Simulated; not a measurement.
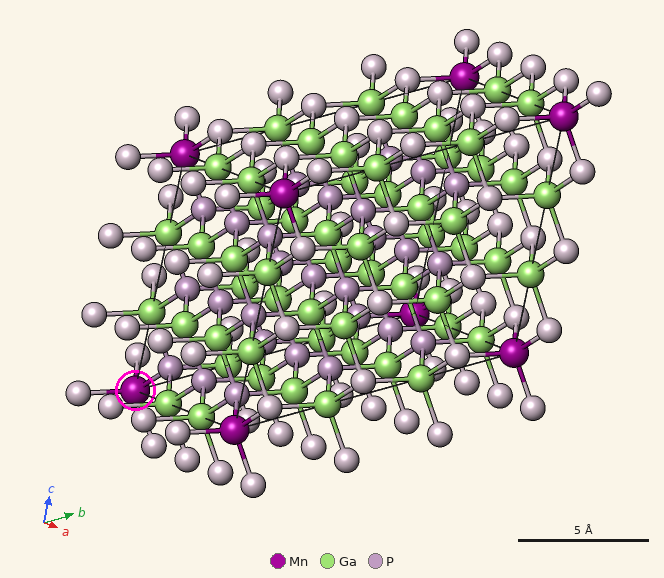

Ball-and-stick representation of a periodic structure, projected slightly off an axis. Lines trace the edges of the simulation cell. Outside the box, the atoms bonded to those within are drawn, in fainter colours.

The box has a = 11.562 Å, b = 11.562 Å, c = 11.562 Å, α = 60.00°, β = 60.00°, γ = 60.00°.

Pairs joined by sticks: Ga–P up to 2.97 Å, Mn–P up to 2.94 Å (cut-off distances).

The composition is MnGa₂₆P₂₇.

> What is Ga bonded to?

Four P in a tetrahedral arrangement at about 2.4 Å.

> Describe the circled atom and its bonds.

It is the only manganese atom in the cell, bonded to four P in a tetrahedral arrangement at about 2.3 Å.

> Describe the connectivity.

The bonds build a three-dimensional framework.

Its origin is a structure as deposited in the Crystallography Open Database, repeated into a supercell with a point defect put in. The atoms were relaxed in a fixed cell with DFT, PBE, plane-wave PAW, scalar-relativistic.

Time and hardware: a run of the calculation behind this (54 atoms in its input) took 1.7 min (wall time) on 4 threads of AMD EPYC 9R45 (Zen 5), with a peak memory of 7.4 GiB. The host was shared with other jobs. The program was a development build.
